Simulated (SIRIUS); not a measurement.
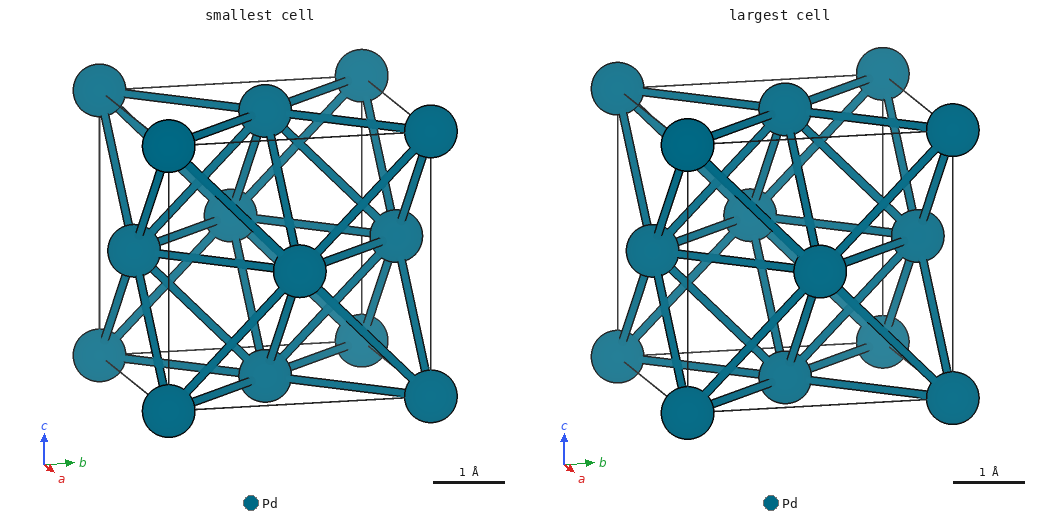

Pd, face-centred cubic (Cu type), space group Fm-3m (No. 225), relaxed (cell and atoms, zero pressure) with four choices of dispersion term on top of PBEsol; the smallest and the largest of the relaxed conventional cells are drawn to one scale (sticks follow a distance rule). The start was a structure as deposited in the Crystallography Open Database.

Alike in all runs: SIRIUS 7.10.0; functional PBEsol; potentials PseudoDojo 0.4.1 PBE standard (scalar relativistic); cutoff 1127 eV; k mesh 8 × 8 × 8 on the run's cell of 1 atom; occupations fermi-dirac, width 0.05 eV; no spin polarisation; no spin-orbit coupling. All runs are metallic.

```tsv
level	volume (Å³/atom)	a (Å)
D3(BJ)	14.13	3.838
none	?	?
D4	14.41	3.863
D3	14.18	3.842
```

> What does none give?

Volume 14.62 Å³/atom; a 3.882 Å. That is the largest volume of all.

> Order the levels by the relaxed volume, smallest first.

D3(BJ) (14.13 Å³/atom), D3 (14.18 Å³/atom), D4 (14.41 Å³/atom), none (14.62 Å³/atom). Rows within a few tenths of a per cent can't be told apart.

Caveat: the potentials were made with another functional, which shifts all volumes alike; pairwise dispersion terms can overbind metals strongly.

Wall times: PBEsol+D3(BJ) cell relaxation, 37 s; PBEsol+D3 cell relaxation, 37 s; PBEsol+D4 cell relaxation, 40 s; PBEsol cell relaxation, 46 s. They ran on one thread of Arm Neoverse V1. The times give a sense of scale, and aren't a controlled comparison. The hosts were shared, so the times are rough.
